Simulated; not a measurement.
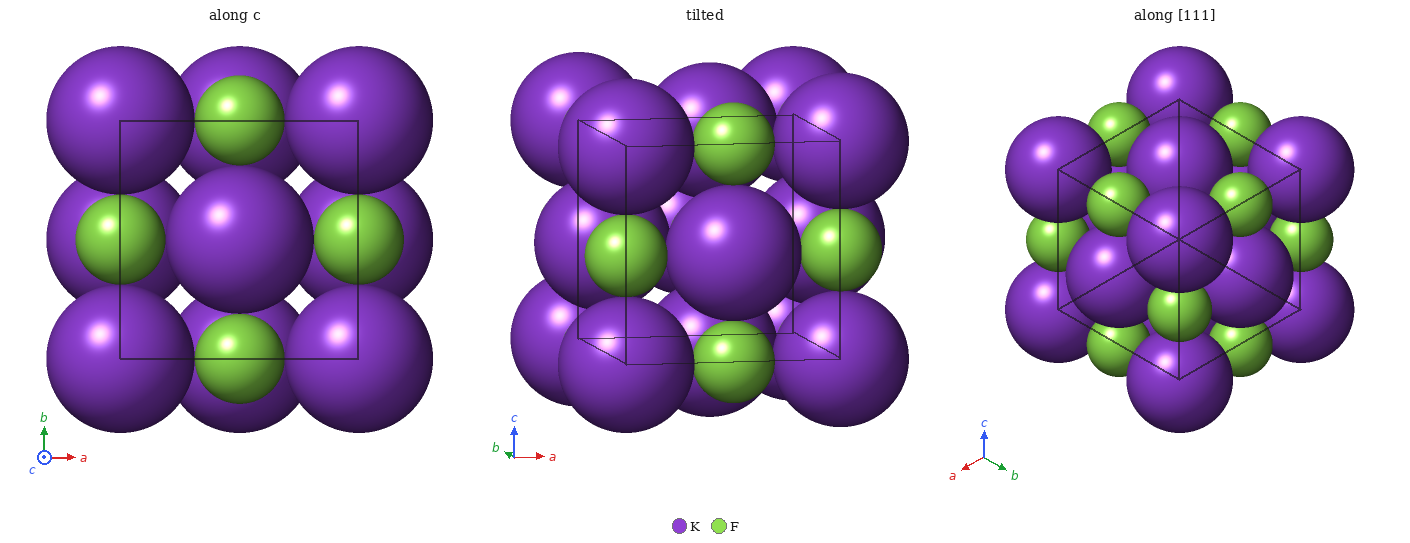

Space-filling representation of a periodic structure, projected along the c axis, slightly off an axis and along [111]. The edges of the conventional unit cell are marked. Cell: a = 5.400 Å, b = 5.400 Å, c = 5.400 Å, α = 90.00°, β = 90.00°, γ = 90.00°.

The material is KF. Space group: Fm-3m (No. 225). Lattice: face-centred cubic. The structure is of the kind named rock salt (NaCl type). There are 8 atoms in the cell: 4 K, 4 F. Each K atom is coordinated by six F in an octahedral arrangement at about 2.7 Å. About every F there are six K in an octahedral arrangement at about 2.7 Å.

The starting point was a structure as deposited in the Crystallography Open Database. The cell was then strained or its atoms displaced on purpose. The program was used for an electronic-structure calculation on it.

The run behind this (2 atoms in its input) took 2.1 s on one thread of Arm Neoverse V1, with a peak memory of 0.29 GiB. The host was shared with other jobs. The program was a development build.
